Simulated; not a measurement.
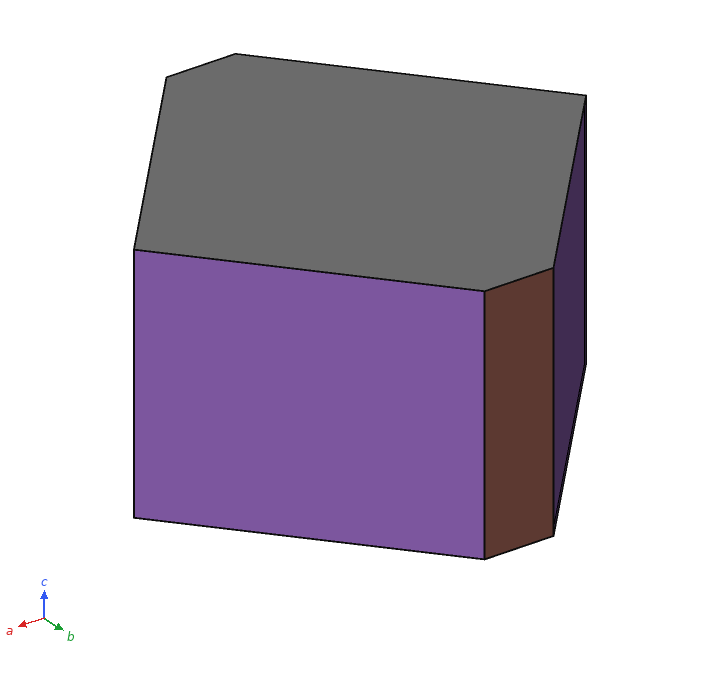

BFDH (Bravais–Friedel–Donnay–Harker) growth shape, computed from the cell and space group alone: each face lies at a distance from the centre proportional to 1/d(hkl), with d taken for the first order that the space group does not extinguish. It ignores bonding, solvent and kinetics. Faces of one form share a colour. Cell of TiSi: space group Cmmm (No. 65), a = 3.632 Å, b = 4.235 Å, c = 3.804 Å, α = 90.00°, β = 90.00°, γ = 90.00°. Geometry: the structure of a calculation's input, shown in its standard cell. Forms under 0.4 % of the area are left out.

Question: Give the Miller indices of each colour.

Answer: purple: {110} (d = 2.76 Å, 52 % of the area); grey: {001} (d = 3.80 Å, 42 % of the area); brown: {020} (d = 2.12 Å, 6 % of the area).

The LDA single point behind this (2 atoms in its input) took 7.7 s (wall time) on one thread (processor not recorded). The program was a development build.
